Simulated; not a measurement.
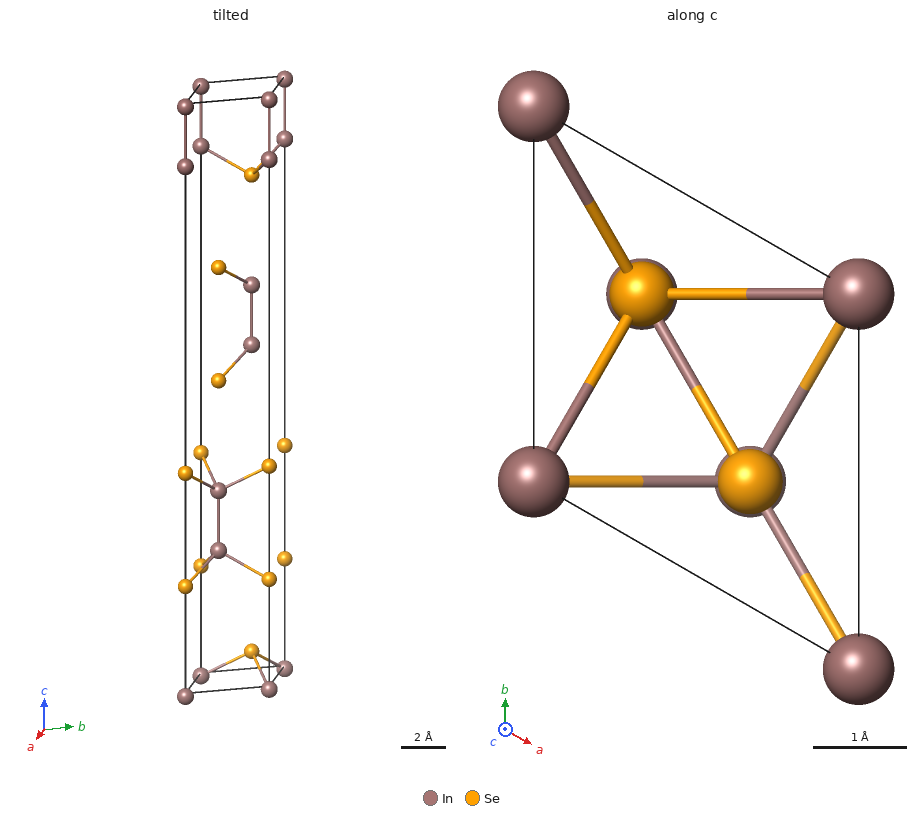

The figure gives a ball-and-stick picture of the atoms, viewed slightly off an axis and along the c axis. The conventional unit cell is drawn as a box.

InSe, space group R3m (No. 160), a = 4.06 Å, b = 4.06 Å, c = 27.64 Å, α = 90.00°, β = 90.00°, γ = 120.00°.

Computational set-up: DFT r2SCAN, scalar-relativistic, plane waves, PAW, a cutoff energy of 500 eV, k-points about 0.18 Å⁻¹ apart, Gaussian smearing of 0.05 eV, no spin polarisation.

> Is the electronic structure metallic or gapped?

A semiconductor at this level, with a gap of 1.19 eV on the k-mesh (the true edges may lie between mesh points, so the gap can be somewhat smaller).

The cell started as an entry, possibly a prediction, of the Crystallography Open Database. It was relaxed at fixed volume with DFT r2SCAN, scalar-relativistic, plane waves, PAW.

Run time: the r2SCAN fixed-volume relaxation behind this (4 atoms in its input) took 2.3 min (wall time) on 4 threads of Arm Neoverse V2, with a peak memory of 1 GiB. The host was shared, so the time is rough. The program was a development build.
